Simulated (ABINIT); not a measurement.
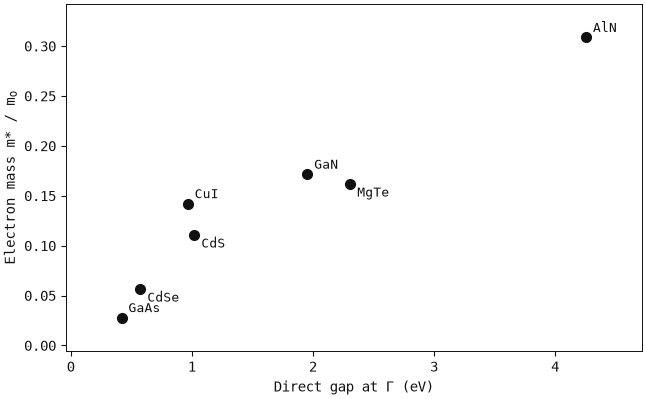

Electron mass at the conduction-band bottom at Γ (harmonic mean of the principal masses, from density-functional perturbation theory in ABINIT) against the direct gap on the same cell, functional and potentials, for wurtzite compounds. No spin polarisation, no spin-orbit coupling; potentials: PseudoDojo NC SR LDA v0.4 stringent, PseudoDojo NC SR LDA v0.4.1 standard, PseudoDojo NC SR PBE v0.4.1 standard and PseudoDojo NC SR PBEsol v0.4.1 standard.

**How does the electron mass follow the gap?**

The two-band k·p rule m0/m* = 1 + Ep/Eg turns each pair into an energy Ep: GaAs 14.7, CdSe 9.6, CuI 5.8, CdS 8.2, GaN 9.4, MgTe 12.0 and AlN 9.5 eV, with a median of 9.5 eV. Ep varies from compound to compound, so the gap fixes the mass only roughly.

| compound | functional | a (Å) | gap at Γ (eV) | m*/m0 |
| --- | --- | --- | --- | --- |
| GaAs | PBEsol | 3.991 | 0.419 | 0.0278 |
| CdSe | PBEsol | 4.300 | 0.575 | 0.056 |
| CuI | PBEsol | 4.310 | 0.966 | 0.142 |
| CdS | LDA | 4.077 | 1.021 | 0.111 |
| GaN | PBE | 3.189 | 1.954 | 0.172 |
| MgTe | LDA | 4.520 | 2.309 | 0.162 |
| AlN | LDA | 3.113 | 4.256 | 0.309 |

This Ep is only what the two-band rule gives at this level of theory; tabulated Kane energies are larger. An understated gap makes such a mass too light. Spin-orbit coupling is left out, which matters for I, Te, Se and As. The usual form of GaAs is zincblende. The usual form of CuI is zincblende. GaN: the cell was built from a pattern and not relaxed, so its bond lengths can be off.

Time and hardware: 14 timed runs behind this (inputs of 4 atoms) took 23 s to 21 min of wall time each (median 4.2 min), on one thread of various AMD EPYC, Arm Neoverse and Intel Xeon processors. For example: LDA single point (3 runs), 28 s to 3.1 min each; PBE single point, 2.4 min; PBEsol single point (3 runs), 2.4 to 5.9 min each. Launch command: `abinit run.abi > log 2>&1`. Each time covers all that its run computed. The hosts were shared with other jobs, which can slow a run.
